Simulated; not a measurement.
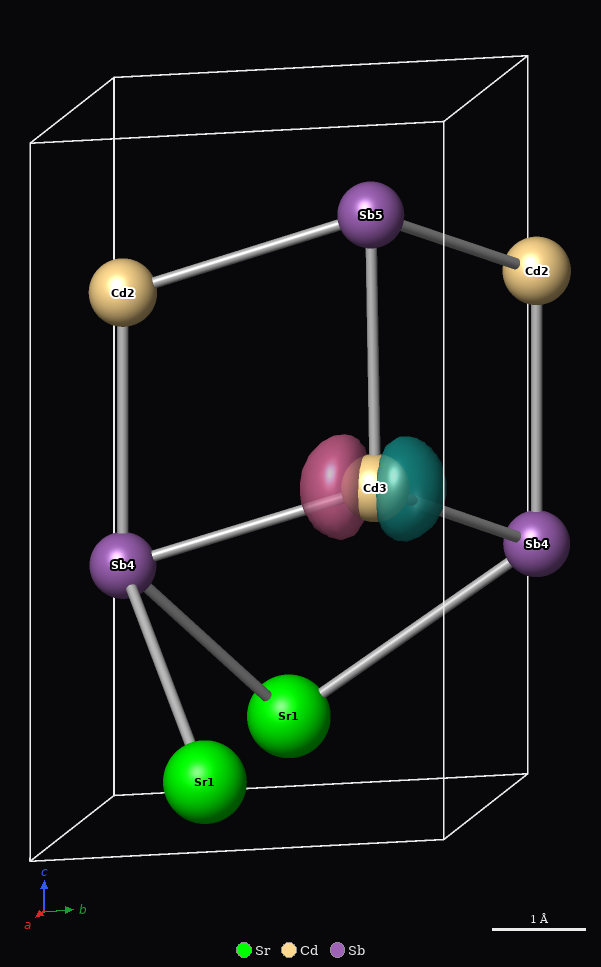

SrCd₂Sb₂: one atom of the 5-atom cell (and its periodic copies) was moved a little. Density after less density before, teal at +0.6 and pink at −0.6 e/Å³, seen slightly off an axis; cell a = 4.71 Å, b = 4.71 Å, c = 7.82 Å, α = 90.00°, β = 90.00°, γ = 120.00°. The lobes lie largely inside the PAW sphere, where the density is a smoothed one.

Space group P-3m1; the calculation finds a residual pressure of about −2 GPa at this fixed cell. No gap opens at this level; semilocal functionals can close small gaps.

Method: DFT LDA, scalar-relativistic, plane waves, PAW.

### Which atom moved, and which way?

Cd3 moved towards the teal lobe, to the right in the picture. In the run the shift was 0.05 Å along [1 2 0] in the axes of the cell drawn.

### What restoring force does the calculation give for this move?

The force on it changes by 0.16 eV/Å along the move, against it: a stiffness of about 3.2 eV/Å² for this sublattice shift.

Of two timed runs behind this (inputs of 5 atoms), the shorter took 33 s of wall time and the longer 69 s, on 2 threads of Arm Neoverse V1. Launch command: `dft run input.yaml --threads 2 --pin off --max-ram 4096MiB --backend cpu --events-out ev --progress --plain --runs-dir out`. The hosts were shared, and the program was a development build.
